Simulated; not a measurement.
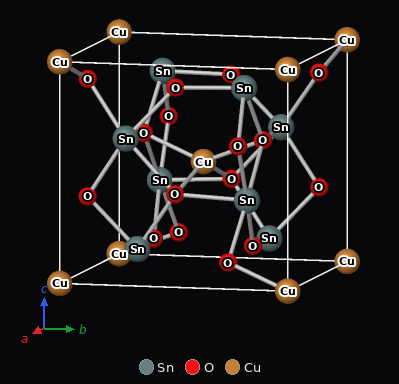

This ball-and-stick model is shown slightly off an axis. The lines enclose the conventional unit cell; boundary atoms appear with their images.

Cell parameters: a = 6.83 Å, b = 6.83 Å, c = 6.48 Å, α = 90.00°, β = 90.00°, γ = 90.00°.

Pairs joined by sticks: Cu–O up to 2.57 Å, O–Sn up to 2.59 Å (cut-off distances).

The composition is CuSn4O8.

Q: Identify the Bravais lattice.

A: Body-centred tetragonal.

Q: What is Cu bonded to?

A: Each Cu has four O at about 2.0 Å. Not all metal-metal contacts are counted.

Q: How do the bonded atoms link up through the crystal?

A: The bonds build a three-dimensional framework.

Provenance: a structure listed in the Materials Project, repeated into a supercell with a point defect put in. The cell was then strained or its atoms displaced on purpose. The atoms were relaxed in a fixed cell with the program, DFT PBE, scalar-relativistic, plane waves, PAW.

Cost: a run of the PBE relaxation behind this (13 atoms in its input) took 16 s on 4 threads of AMD EPYC 9R45 (Zen 5), with a peak memory of 0.85 GiB. The host was shared, and the program was a development build.
